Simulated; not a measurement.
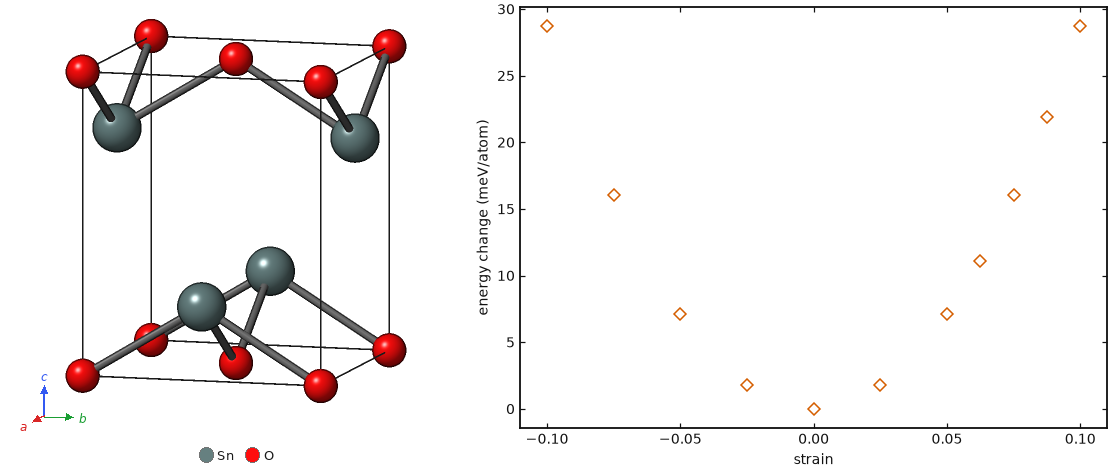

The figure shows the energy change against strain for SnO, space group P4/nmm (No. 129). The cell is drawn beside the plot.

Cell as given: a = 3.837 Å, b = 3.837 Å, c = 4.762 Å, α = 90.00°, β = 90.00°, γ = 90.00°; 4 atoms.

Calculation: homogeneous strain of a crystal along one Voigt pattern with engineering shear, fractional coordinates fixed, by plane-wave density functional theory with PAW datasets, free energies less that of the undisturbed cell; scalar-relativistic. Level: PBE with D3(BJ), no spin polarisation.

wave cutoff 420 eV; k mesh 12×12×10; occupations Gaussian; smearing width 0.15 eV; k shift (0, 0, 0) (mesh steps); start relaxed; strain pattern (0, 0, 0, 1, 0, 0) (xx yy zz yz xz xy with engineering shear).

The points at strain −0.075, −0.025, 0.05 and 0.1 follow from computed ones by symmetry.

The numbers behind the figure:

```csv
strain,energy change (meV/atom)
-0.1000,28.69
-0.0750,16.02
-0.0500,7.09
-0.0250,1.77
0.0000,0.00
0.0250,1.77
0.0500,7.09
0.0625,11.09
0.0750,16.02
0.0875,21.88
0.1000,28.69
```

Time and hardware: 7 of the runs behind this (PBE+D3(BJ) single point; inputs of 4 atoms) needed 10 to 32 s of wall time each (median 30 s), on 1 to 2 threads of various Arm Neoverse and Intel Xeon processors. The hosts were shared with other jobs. The program was a development build.
